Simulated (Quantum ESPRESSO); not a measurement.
# Energy of GaAs along an even scaling of the cell

System: GaAs (Pmm2, 2 atoms in the cell).
Method: Kohn-Sham DFT of a periodic cell, PBE, SSSP 1.3 efficiency PBE, no spin polarisation (Quantum ESPRESSO 7.5).

The 7 runs differ only in the geometry, by an even scaling of the cell at fixed fractional positions. The structure derives from a Materials Project entry.

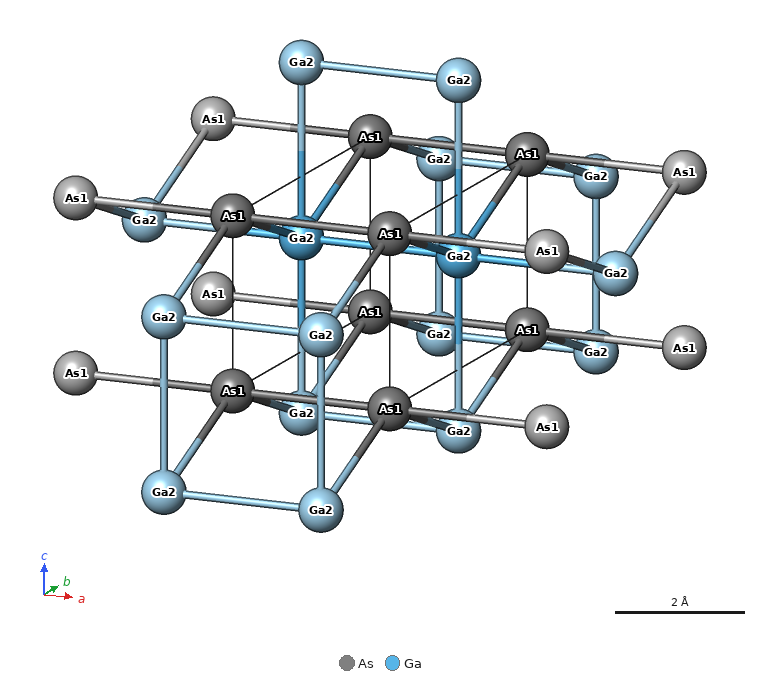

Figure 1. The structure of run 4 (ball-and-stick view of the cell of the calculation, seen slightly off an axis; neighbours outside the cell are drawn fainter; atoms are numbered from 1 in the order of the input). An atom can appear more than once, as a periodic image.

## Input file of run 4
```
&CONTROL
  calculation = 'scf'
  prefix = 'pwscf'
  outdir = './tmp'
  pseudo_dir = './pseudo'
  tprnfor = .true.
  tstress = .true.
  disk_io = 'low'
/
&SYSTEM
  ibrav = 0
  nat = 2
  ntyp = 2
  ecutwfc = 70
  ecutrho = 560
  nbnd = 15
  occupations = 'smearing'
  smearing = 'fd'
  degauss = 0.00367493
/
&ELECTRONS
  conv_thr = 4d-10
  electron_maxstep = 120
  mixing_beta = 0.5
/
ATOMIC_SPECIES
As    74.9216 As.pbe-n-rrkjus_psl.0.2.UPF
Ga    69.7230 Ga.pbe-dn-kjpaw_psl.1.0.0.UPF
CELL_PARAMETERS angstrom
   2.6750630000    0.0000000000    0.0000000000
   0.0000000000    5.2694780000    0.0000000000
   0.0000000000    0.0000000000    2.8221000000
ATOMIC_POSITIONS crystal
As     0.0000000000    0.0000000000    0.0006130000
Ga     0.0000000000    0.5000000000    0.6493870000
K_POINTS automatic
10 5 9 0 0 0
```

## File pp_density.in of run 4
```
&INPUTPP
  prefix = 'pwscf'
  outdir = './tmp'
  filplot = 'density.dat'
  plot_num = 0
/
&PLOT
  nfile = 1
  filepp(1) = 'density.dat'
  iflag = 3
  output_format = 6
  fileout = 'density.cube'
/
```

## File pp_potential.in of run 4
```
&INPUTPP
  prefix = 'pwscf'
  outdir = './tmp'
  filplot = 'potential.dat'
  plot_num = 11
/
&PLOT
  nfile = 1
  filepp(1) = 'potential.dat'
  iflag = 3
  output_format = 6
  fileout = 'potential.cube'
/
```

Command:
```bash
OMP_NUM_THREADS=1 pw.x -in pw.in > pw.out
OMP_NUM_THREADS=1 pp.x -in pp_density.in > pp_density.out
OMP_NUM_THREADS=1 pp.x -in pp_potential.in > pp_potential.out
```

Run 3 has the same physical settings and fractional positions; its lattice vectors (Å) are:
```
   2.657109    0.000000    0.000000
   0.000000    5.234111    0.000000
   0.000000    0.000000    2.803159
```

## Results, with one run withheld

| run | volume per atom (Å³) | free energy per atom, from the lowest run given (meV) | pressure (GPa) |
| --- | --- | --- | --- |
| 1 | 18.697 | 15.73 | 4.33 |
| 2 | 19.095 | 6.77 | 2.70 |
| 3 | 19.493 | ? | ? |
| 4 | 19.890 | 0.00 | −0.07 |
| 5 | 20.288 | 1.44 | −1.25 |
| 6 | 20.686 | 5.66 | −2.30 |
| 7 | 21.084 | 12.37 | −3.25 |

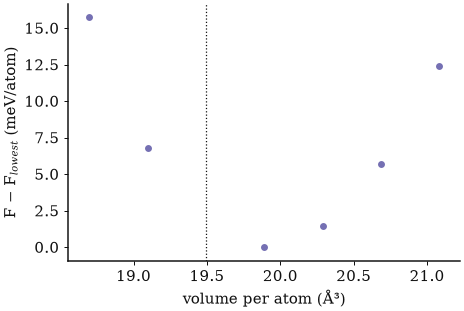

Figure 2. Free energy per atom of the runs given; the dotted line marks run 3.

What should run 3 give?

A cubic polynomial in V^(−2/3) (the Birch–Murnaghan form), fitted to the 6 runs given, misses them by under 0.01 meV per atom. With x = V^(−2/3) − 0.13605 Å⁻², it reads F = 0.011407 − 128.5 x + 4.6819e+05 x² + 7.3169e+05 x³ (meV per atom). At run 3 it gives 1.66 meV per atom, and the run itself gives 1.66. The slope of the fit gives a pressure −dF/dV of 1.34 GPa there, and the run prints 1.24 GPa. The two needn't agree exactly: the fit is approximate, and the printed stress is taken on a finite basis. The fit has its minimum at 19.897 Å³ per atom, where V d²F/dV² gives 62.2 GPa. Cell shape and fractional positions are held, so this is the stiffness under even scaling; the relaxed bulk modulus wasn't computed.

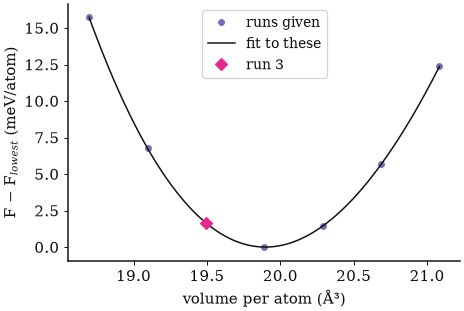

Figure 3. The fit and the withheld run.

## Some lines of the output (run 3)
```
[...]
     total energy              =    -296.11306864 Ry
     total energy              =    -296.11305548 Ry
     total energy              =    -296.11310596 Ry
     total energy              =    -296.11311756 Ry
     total energy              =    -296.11311688 Ry
     total energy              =    -296.11311616 Ry
     total energy              =    -296.11311665 Ry
     total energy              =    -296.11311652 Ry
     total energy              =    -296.11311664 Ry
     the Fermi energy is     8.7961 ev
!    total energy              =    -296.11311664 Ry
     The total energy is F=E-TS. E is the sum of the following terms:
     Computing stress (Cartesian axis) and pressure
          total   stress  (Ry/bohr**3)                   (kbar)     P=       12.38
```

Time and hardware: 7 timed runs behind this (PBE single point; inputs of 2 atoms) took 51 to 94 s of wall time each (median 64 s), on one thread of AMD EPYC 9R14 (Zen 4). The hosts were shared, so the times are rough.
